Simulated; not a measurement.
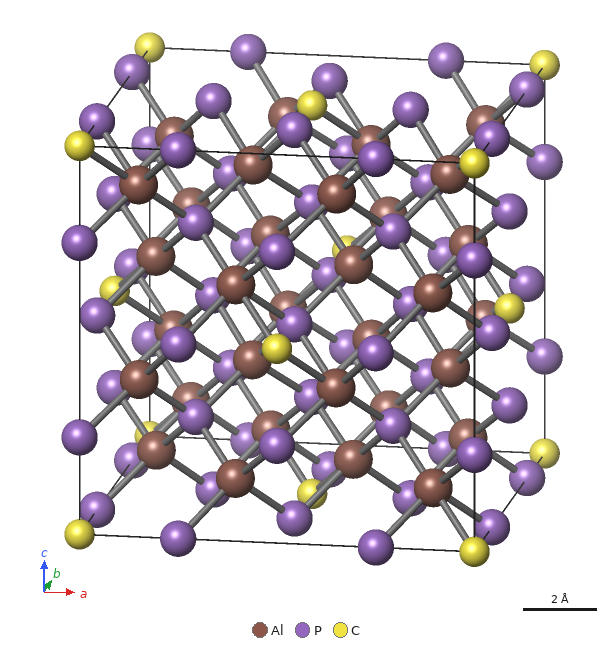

Ball-and-stick drawing of the structure, looking slightly off an axis. Thin lines show the conventional unit cell, with boundary atoms drawn in all their periodic places.

Size of the cell: a = 11.015 Å, b = 11.015 Å, c = 11.015 Å, α = 90.00°, β = 90.00°, γ = 90.00°.

Sticks join Al–C up to 2.56 Å, Al–P up to 2.96 Å (cut-off distances).

The composition is Al8P8C.

Q: To which lattice type does it belong?

A: Face-centred cubic.

Q: What is P bonded to?

A: Each P has four Al in a tetrahedral arrangement at about 2.3 to 2.4 Å.

Q: How far does the bonding extend?

A: The bonds build a three-dimensional framework.

The structure comes from a structure listed in the Materials Project, repeated into a supercell with a point defect put in. The atoms were relaxed in a fixed cell with the program, DFT PBE, scalar-relativistic, plane waves, PAW.

Time and hardware: the PBE relaxation behind this (17 atoms in its input) needed 8.8 s on 4 threads of Arm Neoverse V2, with a peak memory of 0.65 GiB. The host was shared with other jobs. The program was a development build.
